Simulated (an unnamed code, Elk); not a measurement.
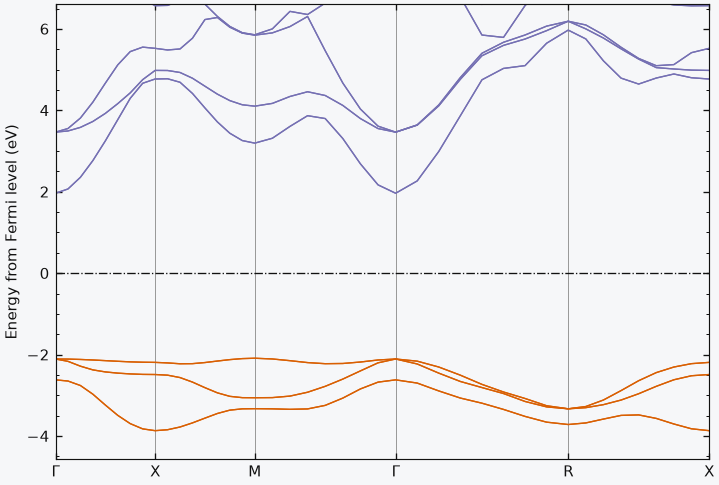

Band structure. Energies are counted from the Fermi level.

> Which of these calculations gave it?
A. CsCl-type RbBr, space group Pm-3m, 2 atoms in the cell (cubic a = 4.126 Å); PBE+SOC
B. rocksalt TiC, space group Fm-3m (No. 225), 2 atoms in the primitive cell (cubic a = 4.331 Å); PBE
C. rocksalt SrO, space group Fm-3m, 2 atoms in the primitive cell (cubic a = 5.133 Å); PBE

A. The bands leave a gap. The gap along this path is 4.05 eV, from the valence-band top at M to the conduction-band bottom at Γ; the smallest direct gap, at Γ, is only slightly larger at 4.07 eV. At Γ the top valence band lies only 0.02 eV lower. The top valence band spans 1.2 eV and the lowest conduction band 4.0 eV. The direct gaps are 4.07 eV at Γ, 5.28 eV at M and 6.96 eV at X. A simple cubic lattice: the path Γ–X–M–Γ–R–X runs through the special points of its Brillouin zone.

Level of theory: PBE, all-electron LAPW, relativistic spinors, spin-orbit coupling, no magnetisation, 5×5×5 k mesh, Fermi-Dirac smearing of 0.05 eV; code unnamed.

LDA, GGA and most meta-GGA functionals understate gaps. The usual form of RbBr is rocksalt.

Timing: 3 timed runs behind this (inputs of 2 atoms) took 17 to 45 s of wall time each, on 1 to 4 threads of various AMD EPYC, Arm Neoverse and Intel Xeon processors. The hosts were shared, and the unnamed code was a development build.
